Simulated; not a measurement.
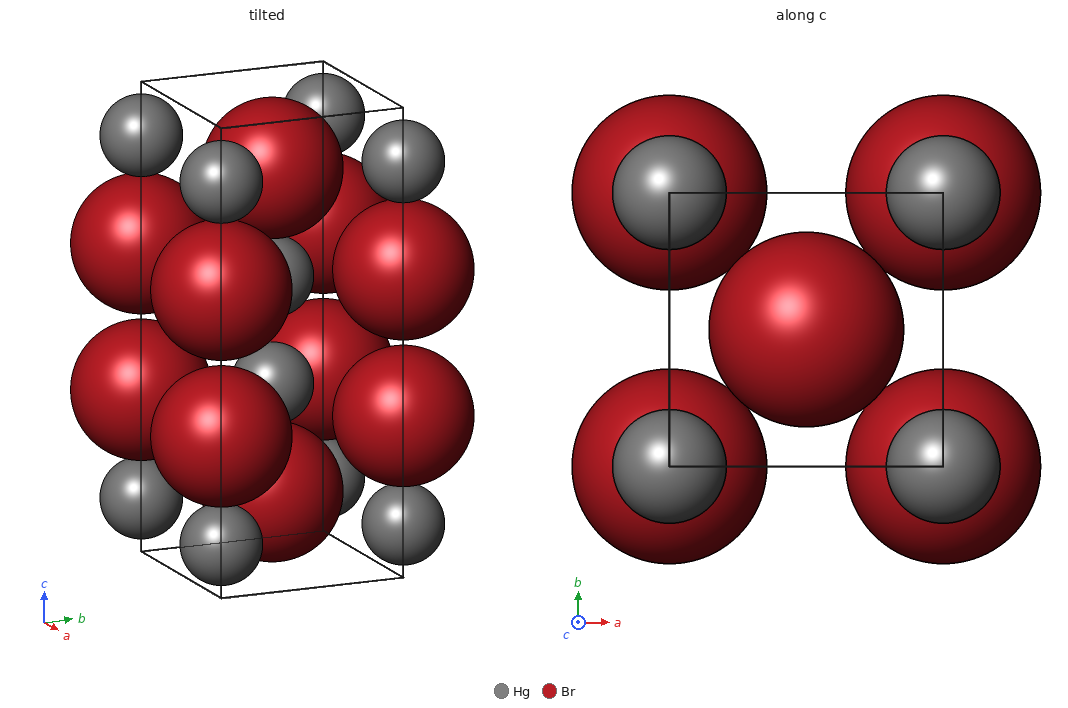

We look at a space-filling model of the crystal slightly off an axis and along the c axis. Lines trace the edges of the conventional unit cell.

HgBr, space group I4/mmm (No. 139), a = 4.606 Å, b = 4.606 Å, c = 11.261 Å, α = 90.00°, β = 90.00°, γ = 90.00°. The model was built from a structure as deposited in the Crystallography Open Database. Earlier steps of the study may have refined or changed the cell and positions. A calculation with the program used it as input.

This one geometry was computed with an electronic-structure code (DFT, plane waves, PAW) at four levels of theory: r2SCAN, PBE with spin-orbit coupling, PBE and LDA.

### Which level gives the highest pressure at this volume, and what does that say about its equilibrium volume?

Highest: PBE with spin-orbit coupling (2.1 GPa) and PBE (2.5 GPa), which points to the largest equilibrium volume. Lowest, with the smallest volume: LDA (-2.3 GPa). Levels within 0.5 GPa of each other can't be told apart.

### How does the band gap change with the level of theory?

LDA: a gap of 1.70 eV, indirect; PBE with spin-orbit coupling: a gap of 1.83 eV, indirect; PBE: a gap of 1.85 eV, indirect; r2SCAN: a gap of 2.18 eV, indirect.

### Collect the results in a table.

| level | cutoff (eV) | k-mesh of the run's cell | gap (eV) | pressure (GPa) |
| --- | --- | --- | --- | --- |
| r2SCAN | 500 | 8×8×8 | 2.18 | 1.0 |
| PBE with spin-orbit coupling | 420 | 8×8×8 | 1.83 | 2.1 |
| PBE | 420 | 8×8×8 | 1.85 | 2.5 |
| LDA | 420 | 8×8×8 | 1.70 | -2.3 |

Gaps are taken on the k-mesh, the band path or extra points of each run.

Cost: 4 timed runs behind this (inputs of 4 atoms) took 14 s to 1.7 min of wall time each, on 2 threads of Arm Neoverse N1. Of these: LDA single point, 14 s; PBE band structure, 19 s; r2SCAN single point, 31 s. Launch command: `dft run input.yaml --threads 2 --pin off --max-ram 2211MiB --backend cpu --events-out ev --progress --plain --runs-dir out`. The times give a sense of scale, and aren't a controlled comparison. The hosts were shared, so the times are rough. The program was a development build.
